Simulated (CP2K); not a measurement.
## A series of single points on CdI$_{2}$

System: CdI$_{2}$ (P-3m1, 3 atoms in the cell).
Method: Kohn-Sham DFT of a periodic cell, PBEsol, GTH-PBE with UZH-TZVP basis, no spin polarisation (CP2K 2026.2).

The 6 runs differ only in the geometry, by an even scaling of the cell at fixed fractional positions. The structure derives from an entry of the Crystallography Open Database.

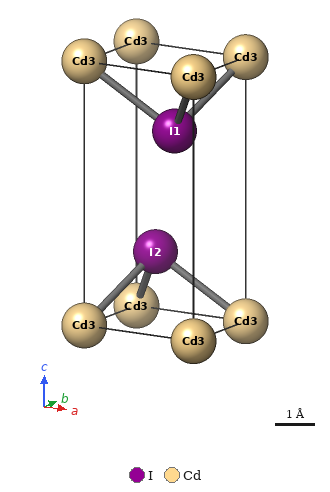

Figure 1. The structure of run 4 (ball-and-stick view of the cell of the calculation, seen slightly off an axis; atoms are numbered from 1 in the order of the input).

## Input of run 4
```
&GLOBAL
  PROJECT cdi2_eos
  RUN_TYPE ENERGY_FORCE
  PRINT_LEVEL LOW
&END GLOBAL
&FORCE_EVAL
  METHOD QS
  STRESS_TENSOR ANALYTICAL
  &DFT
    BASIS_SET_FILE_NAME BASIS_MOLOPT_UZH
    POTENTIAL_FILE_NAME POTENTIAL_UZH
    WFN_RESTART_FILE_NAME previous-RESTART.kp
    &MGRID
      CUTOFF 450
      REL_CUTOFF 60
      NGRIDS 5
    &END MGRID
    &QS
      METHOD GPW
      EPS_DEFAULT 1.0E-10
    &END QS
    &KPOINTS
      SCHEME MONKHORST-PACK 7 7 4
      GAMMA_CENTERED T
      SYMMETRY T
      SYMMETRY_BACKEND SPGLIB
    &END KPOINTS
    &SCF
      SCF_GUESS RESTART
      EPS_SCF 1.0E-6
      MAX_SCF 100
      ADDED_MOS 12
      CHOLESKY OFF
      EPS_EIGVAL 1.0E-7
      &DIAGONALIZATION ON
        ALGORITHM STANDARD
      &END DIAGONALIZATION
      &MIXING ON
        METHOD BROYDEN_MIXING
        ALPHA 0.4
        BETA 1.5
        NBUFFER 8
      &END MIXING
      &SMEAR ON
        METHOD FERMI_DIRAC
        ELECTRONIC_TEMPERATURE 580.23
      &END SMEAR
    &END SCF
    &XC
      &XC_FUNCTIONAL
        &GGA_X_PBE_SOL
        &END GGA_X_PBE_SOL
        &GGA_C_PBE_SOL
        &END GGA_C_PBE_SOL
      &END XC_FUNCTIONAL
    &END XC
    &PRINT
      &KPOINTS ON
      &END KPOINTS
      &MULLIKEN ON
      &END MULLIKEN
      &MO ON
        ENERGIES T
        OCCUPATION_NUMBERS T
        &EACH
          QS_SCF 0
        &END EACH
        ADD_LAST NUMERIC
      &END MO
    &END PRINT
  &END DFT
  &SUBSYS
    &CELL
      A 4.2721067794 0.0000000000 0.0000000000
      B -2.1360533897 3.6997529987 0.0000000000
      C 0.0000000000 0.0000000000 6.9044251649
      PERIODIC XYZ
    &END CELL
    &COORD
      SCALED
      I   0.6666666667 0.3333333333 0.7508000000
      I   0.3333333333 0.6666666667 0.2492000000
      Cd  0.0000000000 0.0000000000 0.0000000000
    &END COORD
    &KIND I
      BASIS_SET TZVP-MOLOPT-PBE-GTH-q7
      POTENTIAL GTH-PBE-q7
    &END KIND
    &KIND Cd
      BASIS_SET TZVP-MOLOPT-PBE-GTH-q12
      POTENTIAL GTH-PBE-q12
    &END KIND
    &PRINT
      &ATOMIC_COORDINATES ON
      &END ATOMIC_COORDINATES
      &CELL ON
      &END CELL
    &END PRINT
  &END SUBSYS
  &PRINT
    &FORCES ON
    &END FORCES
    &STRESS_TENSOR ON
    &END STRESS_TENSOR
  &END PRINT
&END FORCE_EVAL
```

Command:
```bash
OMP_NUM_THREADS=1 cp2k.psmp -i cdi2_eos.inp -o cdi2_eos.out
```

Run 2 differs from it as follows:
```diff
-      A 4.2721067794 0.0000000000 0.0000000000
-      B -2.1360533897 3.6997529987 0.0000000000
-      C 0.0000000000 0.0000000000 6.9044251649
+      A 4.1866416174 0.0000000000 0.0000000000
+      B -2.0933208087 3.6257379972 0.0000000000
+      C 0.0000000000 0.0000000000 6.7662994471
```

## Results, with one run withheld

| run | volume per atom (Å³) | free energy per atom, from the lowest run given (meV) | pressure (GPa) | gap on the mesh (eV) |
| --- | --- | --- | --- | --- |
| 1 | 33.523 | 20.71 | 2.95 | 2.37 |
| 2 | 34.237 | ? | ? | ? |
| 3 | 34.950 | 3.03 | 1.10 | 2.34 |
| 4 | 36.377 | 0.00 | −0.36 | 2.29 |
| 5 | 37.090 | 2.99 | −0.97 | 2.23 |
| 6 | 37.803 | 8.53 | −1.51 | 2.17 |

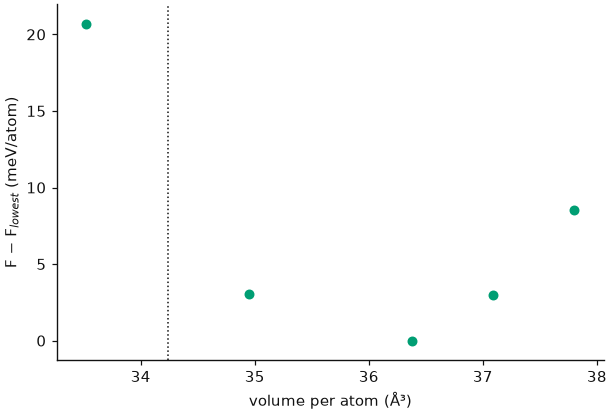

Figure 2. Free energy per atom of the runs given; the dotted line marks run 2.

Estimate the energy of run 2 from the others.

A cubic polynomial in V^(−2/3) (the Birch–Murnaghan form), fitted to the 5 runs given, misses them by under 0.01 meV per atom. With x = V^(−2/3) − 0.09190 Å⁻², it reads F = −0.4075 + 346.1 x + 1.0463e+06 x² + 5.4593e+06 x³ (meV per atom). At run 2 it gives 9.81 meV per atom, and the run itself gives 9.81. The slope of the fit gives a pressure −dF/dV of 1.97 GPa there, and the run prints 1.97 GPa. The fit has its minimum at 35.992 Å³ per atom, where V d²F/dV² gives 34.7 GPa. Cell shape and fractional positions are held, so this is the stiffness under even scaling; the relaxed bulk modulus wasn't computed and can be far lower in a crystal of layers, chains or molecules like this one. The gap on the mesh goes, without turning, from 2.37 eV in run 1 to 2.17 eV in run 6; run 2 has 2.36 eV. These are gaps of this functional on this mesh, which can miss the band edges; they aren't the measured gap.

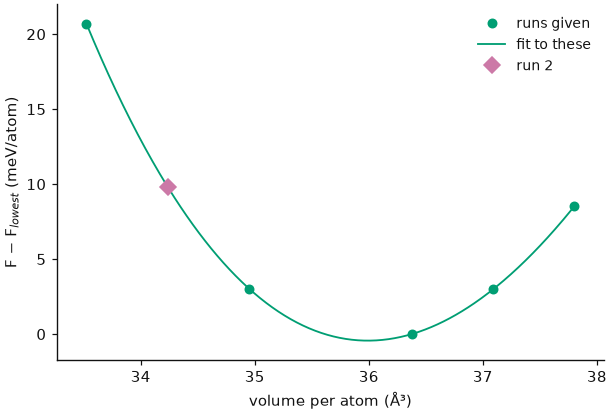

Figure 3. The fit and the withheld run.

## Some lines of the output (run 2)
```
[...]
 CELL| Volume [angstrom^3]:                                           102.710163
 CELL_REF| Volume [angstrom^3]:                                       102.710163
                        Smear method:                                FERMI_DIRAC
  Step     Update method      Time    Convergence         Total energy    Change
  Fermi energy:                                                 0.14292997756435
  Total energy:                                               -68.92207541004875
  Total energy (extrapolated to T->0):                        -68.92207541004842
 MO| E(Fermi):            0.142930 a.u.          3.889322 eV
 MO| Band gap:            0.127922 a.u.          3.480928 eV
 MO| Band gap:            0.134446 a.u.          3.658468 eV
```

Time and hardware: 6 timed runs behind this (PBEsol single point; inputs of 3 atoms) took 16 to 18 s of wall time each (median 17 s), on one thread of Arm Neoverse V2. The hosts were shared with other jobs, which can slow a run.
